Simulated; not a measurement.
**What a change does: single-point calculation on GeSi$_{7}$**

System: GeSi$_{7}$ (P-43m, 8 atoms in the cell).
Method of the first run: DFT PBE, scalar-relativistic, plane waves, PAW, no spin polarisation.

The structure derives from a Materials Project entry. Text and figures count atoms from 1; the logs count them from 0 in places.

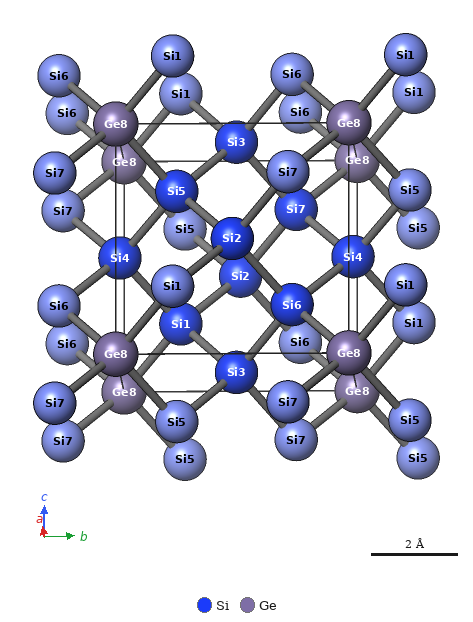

Fig. 1: The input geometry (ball-and-stick view of the cell of the calculation, seen at an oblique angle; neighbours outside the cell are drawn fainter; atoms are numbered from 1 in the order of the input). An atom can appear more than once, as a periodic image. Near neighbours in the periodic cell (some may lie outside the picture): Si has 1 Ge at 2.39 Å and 3 Si at 2.36 Å; Si has 4 Si at 2.36 Å; Ge has 4 Si at 2.39 Å.

Input file, the first run:
```yaml
crystal:
  lattice:
    - [5.46539507, 0.0, 0.0]
    - [0.0, 5.46539507, 0.0]
    - [0.0, 0.0, 5.46539507]
  atoms:
    - { symbol: Si, position: [0.25261521, 0.25261521, 0.25261521] }
    - { symbol: Si, position: [0.0, 0.5, 0.5] }
    - { symbol: Si, position: [0.5, 0.5, 0.0] }
    - { symbol: Si, position: [0.5, 0.0, 0.5] }
    - { symbol: Si, position: [0.74738479, 0.25261521, 0.74738479] }
    - { symbol: Si, position: [0.74738479, 0.74738479, 0.25261521] }
    - { symbol: Si, position: [0.25261521, 0.74738479, 0.74738479] }
    - { symbol: Ge, position: [0.0, 0.0, 0.0] }
basis:
  ecutwfc: 420
kpoints:
  mp_grid: { grid: [8, 8, 8] }
hamiltonian:
  xc: pbe
scf:
  occupations: { method: gaussian, width: 0.02 }
output:
  forces: true
  stress: true
  eigenvalues: true
  populations: true
```

Launched with:
```bash
dft run input.yaml --threads 2 --pin off --max-ram 5120MiB --backend cpu --events-out ev --progress --plain --runs-dir out
```

Hardware: 2 threads of Intel Xeon @ 2.50GHz (Skylake/Cascade Lake), 189 GiB of memory available, shared host.

Output, shortened to warnings, some set-up lines, iterations and results (the first run):
```
Basis set: ecut = 420 eV, 3191 PW (Γ), exchange–correlation on 80×80×80 points (8 copies of the dense FFT grid, shifted against one another)
Symmetry: 24 space group operations
k-points: 35 of 512 (time reversal used)
Initial density: superposition of atomic densities (neutral atoms: chi_scale 0, normalization atom), corrected by the library's trained network
[...]
SCF iter   1: F=—  HF=-8745.575868 eV  |F-HF|=—  |Δ(HF+E_count)|=         —  Δρ=1.15e-3  dr2=1.55e-3  ethr=1.77e-3  ⟨swp⟩=7.7  Hψ=5295  notcnv=0
SCF iter   2: F=—  HF=-8745.576135 eV  |F-HF|=—  |Δ(HF+E_count)|=   2.67e-4  Δρ=7.15e-4  dr2=5.77e-4  ethr=3.70e-6  ⟨swp⟩=2.1  Hψ=2112  notcnv=0  defer=54
SCF iter   3: F=—  HF=-8745.576261 eV  |F-HF|=—  |Δ(HF+E_count)|=   1.26e-4  Δρ=2.92e-4  dr2=1.26e-4  ethr=1.37e-6  ⟨swp⟩=2.7  Hψ=1577  notcnv=0  defer=54
SCF iter   4: F=—  HF=-8745.576294 eV  |F-HF|=—  |Δ(HF+E_count)|=   3.32e-5  Δρ=9.97e-5  dr2=1.31e-5  ethr=2.99e-7  ⟨swp⟩=2.0  Hψ=1648  notcnv=0  defer=54
SCF iter   5: F=—  HF=-8745.576333 eV  |F-HF|=—  |Δ(HF+E_count)|=   3.85e-5  Δρ=2.72e-5  dr2=1.21e-6  ethr=3.13e-8  ⟨swp⟩=2.0  Hψ=1634  notcnv=0  defer=54
SCF iter   6: F=-8745.576334 eV  HF=-8745.576334 eV  |F-HF|=5.02e-8  |Δ(HF+E_count)|=   1.06e-6  Δρ=7.40e-6  dr2=4.93e-8  ethr=2.38e-10  ⟨swp⟩=7.4  Hψ=4906  notcnv=0
SCF 1 converged in 6 iterations: F = -8745.576334 eV  dr2 = 4.93e-8
SCF converged after 6 iterations
Free energy (F): -8745.576334 eV
Harris-Foulkes:  -8745.576334 eV  (|F-HF|=5.02e-8)
Internal energy: -8745.576334 eV  (E = F + TS)
E sigma→0 (E₀):  -8745.576334 eV
Fermi energy:    6.713598 eV
--- Per-component energies (eV) ---
  E_band       = -131.407266
  E_kinetic    = 393.924059
  E_local      = -3219.314859  (includes V_loc(G=0)·N_el)
  E_nonlocal   = 600.860126
  E_hartree    = 1408.177997
  E_xc         = -461.909679
  E_vxc        = -391.873779  (∫ρ·V_xc dr)
  E_paw        = -5609.911817  (= ΣΔE_a)
  E_vpaw       = -331.372767  (= ΣTr[D̂ρ^β])
  E_aug_tail   = 0.000292  (compensation charges beyond the density's cutoff)
  E_ewald      = -1857.402452
  E_smearing   = -0.000000  (= −TS)
  E_closure    = 0.000000  (closes the sum)
  Σ components = -8745.576334   (vs F -8745.576334, Δ=0.00e0)
--- Forces (eV/Å), atoms counted from 1 ---
  atom   1  Si     0.02780375     0.02780375     0.02780375
  atom   2  Si    -0.00000000     0.00000000     0.00000000
  atom   3  Si    -0.00000000     0.00000000    -0.00000000
  atom   4  Si    -0.00000000     0.00000000     0.00000000
  atom   5  Si    -0.02780375     0.02780375    -0.02780375
  atom   6  Si    -0.02780375    -0.02780375     0.02780375
  atom   7  Si     0.02780375    -0.02780375    -0.02780375
  atom   8  Ge    -0.00000000     0.00000000    -0.00000000
  max |Σ_I F_I| component: 1.13e-16 eV/Å
--- Stress (GPa, compression-positive) ---
        1.726047       0.000000       0.000000
        0.000000       1.726047      -0.000000
        0.000000       0.000000       1.726047
  P = ⅓ Tr σ = 1.7260 GPa (17.260 kbar)
--- Löwdin populations: 8 sites ---
  site symbol       q [e]
     0     Si      3.9448
     1     Si      3.9641
     2     Si      3.9641
     3     Si      3.9641
     4     Si      3.9448
     5     Si      3.9448
     6     Si      3.9448
     7     Ge     14.0471
  spilling = 0.006696 (of n_electrons = 42.000000)
```

For the second run the input was changed thus:
```diff
+magnetization:
+  noncollinear: true
+  spin_orbit: true
```

Predict how the results change.

Spin–orbit coupling is switched on. The total energies belong to different models, so their difference says nothing on which is more stable or more accurate. The SCF takes 8 iterations against 6. On the same kind of shared host the second run took about 5.6 times as long. The two runs start from different initial densities, which also moves the count.

Output, shortened to warnings, some set-up lines, iterations and results (the second run):
```
Basis set: ecut = 420 eV, 3191 PW (Γ), exchange–correlation on 80×80×80 points (8 copies of the dense FFT grid, shifted against one another)
Symmetry: 24 space group operations + 24 with time reversal
k-points: 35 of 512 (time reversal used)
Initial density: superposition of atomic densities (chi_scale 0.1, normalization cell, long waves kept (reshape's long-wave potential 0.01 eV rms))
[...]
SCF iter   1: F=—  HF=-8746.339931 eV  |F-HF|=—  |Δ(HF+E_count)|=         —  Δρ=4.47e-2  dr2=3.06e0  dr2_m=0.00e0 (ungated)  ethr=3.10e-3  |M|=0.00e0 ∫|m|=0.00e0 μB  …
SCF iter   2: F=—  HF=-8746.044737 eV  |F-HF|=—  |Δ(HF+E_count)|=   2.95e-1  Δρ=3.36e-2  dr2=1.74e0  dr2_m=0.00e0 (ungated)  ethr=3.10e-3  |M|=0.00e0 ∫|m|=0.00e0 μB  …
SCF iter   3: F=—  HF=-8745.683938 eV  |F-HF|=—  |Δ(HF+E_count)|=   3.61e-1  Δρ=3.06e-3  dr2=1.52e-2  dr2_m=0.00e0 (ungated)  ethr=3.10e-3  |M|=0.00e0 ∫|m|=0.00e0 μB  …
SCF iter   4: F=—  HF=-8745.684981 eV  |F-HF|=—  |Δ(HF+E_count)|=   1.04e-3  Δρ=1.87e-3  dr2=6.36e-3  dr2_m=0.00e0 (ungated)  ethr=3.63e-5  |M|=0.00e0 ∫|m|=0.00e0 μB  …
SCF iter   5: F=—  HF=-8745.690088 eV  |F-HF|=—  |Δ(HF+E_count)|=   5.11e-3  Δρ=6.21e-4  dr2=8.10e-4  dr2_m=0.00e0 (ungated)  ethr=1.51e-5  |M|=0.00e0 ∫|m|=0.00e0 μB  …
SCF iter   6: F=—  HF=-8745.691342 eV  |F-HF|=—  |Δ(HF+E_count)|=   1.25e-3  Δρ=1.03e-4  dr2=2.16e-5  dr2_m=0.00e0 (ungated)  ethr=1.93e-6  |M|=0.00e0 ∫|m|=0.00e0 μB  …
SCF iter   7: F=—  HF=-8745.691367 eV  |F-HF|=—  |Δ(HF+E_count)|=   2.56e-5  Δρ=1.13e-5  dr2=1.68e-7  dr2_m=0.00e0 (ungated)  ethr=5.13e-8  |M|=0.00e0 ∫|m|=0.00e0 μB  …
SCF iter   8: F=-8745.691368 eV  HF=-8745.691368 eV  |F-HF|=5.85e-9  |Δ(HF+E_count)|=   8.91e-7  Δρ=1.17e-6  dr2=2.16e-9  dr2_m=0.00e0 (ungated)  ethr=2.38e-10  |M|=0.00e0 …
SCF 1 converged in 8 iterations: F = -8745.691368 eV  dr2 = 2.16e-9
SCF converged after 8 iterations
Magnetization: |M| = 0.0000 μB,  M = (+0.0000, +0.0000, +0.0000) μB
Absolute magnetization: 0.0000 μB (∫|m|)
  site 0: m = (+0.0000, +0.0000, +0.0000) μB, |m| = 0.0000 μB  (R = 0.97 Å)
  site 1: m = (+0.0000, +0.0000, +0.0000) μB, |m| = 0.0000 μB  (R = 0.97 Å)
  site 2: m = (+0.0000, +0.0000, +0.0000) μB, |m| = 0.0000 μB  (R = 0.97 Å)
  site 3: m = (+0.0000, +0.0000, +0.0000) μB, |m| = 0.0000 μB  (R = 0.97 Å)
  site 4: m = (+0.0000, +0.0000, +0.0000) μB, |m| = 0.0000 μB  (R = 0.97 Å)
  site 5: m = (+0.0000, +0.0000, +0.0000) μB, |m| = 0.0000 μB  (R = 0.97 Å)
  site 6: m = (+0.0000, +0.0000, +0.0000) μB, |m| = 0.0000 μB  (R = 0.97 Å)
  site 7: m = (+0.0000, +0.0000, +0.0000) μB, |m| = 0.0000 μB  (R = 0.99 Å)
Free energy (F): -8745.691368 eV
Harris-Foulkes:  -8745.691368 eV  (|F-HF|=5.85e-9)
Internal energy: -8745.691368 eV  (E = F + TS)
E sigma→0 (E₀):  -8745.691368 eV
Fermi energy:    6.727379 eV
--- Per-component energies (eV) ---
  E_band       = -131.369682
  E_kinetic    = 393.946906
  E_local      = -3219.337537  (includes V_loc(G=0)·N_el)
  E_nonlocal   = 601.075346
  E_hartree    = 1408.203937
  E_xc         = -461.901529
  E_vxc        = -391.879162  (∫ρ·V_xc dr)
  E_paw        = -5610.276330  (= ΣΔE_a)
  E_vpaw       = -331.584043  (= ΣTr[D̂ρ^β])
  E_aug_tail   = 0.000292  (compensation charges beyond the density's cutoff)
  E_ewald      = -1857.402452
  E_smearing   = -0.000000  (= −TS)
  E_closure    = 0.000000  (closes the sum)
  Σ components = -8745.691368   (vs F -8745.691368, Δ=0.00e0)
--- Forces (eV/Å), atoms counted from 1 ---
  atom   1  Si     0.02733320     0.02733320     0.02733320
  atom   2  Si    -0.00000000     0.00000000     0.00000000
  atom   3  Si    -0.00000000    -0.00000000     0.00000000
  atom   4  Si    -0.00000000    -0.00000000    -0.00000000
  atom   5  Si    -0.02733320     0.02733320    -0.02733320
  atom   6  Si    -0.02733320    -0.02733320     0.02733320
  atom   7  Si     0.02733320    -0.02733320    -0.02733320
  atom   8  Ge    -0.00000000     0.00000000    -0.00000000
  max |Σ_I F_I| component: 8.56e-17 eV/Å
--- Stress (GPa, compression-positive) ---
        1.722274      -0.000000       0.000000
        0.000000       1.722274      -0.000000
        0.000000      -0.000000       1.722274
  P = ⅓ Tr σ = 1.7223 GPa (17.223 kbar)
--- Löwdin populations: 8 sites ---
  site symbol       q [e]
     0     Si      3.9448
     1     Si      3.9641
     2     Si      3.9641
     3     Si      3.9641
     4     Si      3.9448
     5     Si      3.9448
     6     Si      3.9448
     7     Ge     14.0473
  spilling = 0.006696 (of n_electrons = 42.000000)
```

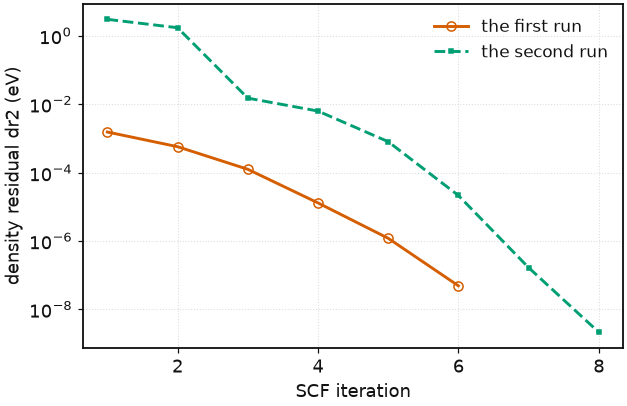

Fig. 2: Convergence of the two runs: density residual dr2 against the SCF iteration. The first run takes 6 iterations in all, and the second run takes 8.

The two runs side by side:

```tsv
quantity	the first run	the second run
outcome	converged	converged
free energy per atom (eV)	−1093.1970	−1093.2114
gap on the mesh (eV)	0.40	0.37
pressure (GPa)	1.73	1.72
largest force (eV/Å)	0.048	0.047
SCF iterations	6	8
irreducible k-points	35	35
plane waves at Γ	3191	3191
net moment of the cell (μB)	–	0.00
absolute moment of the cell (μB)	–	0.00
wall time (shared host)	20 s	1.9 min
```
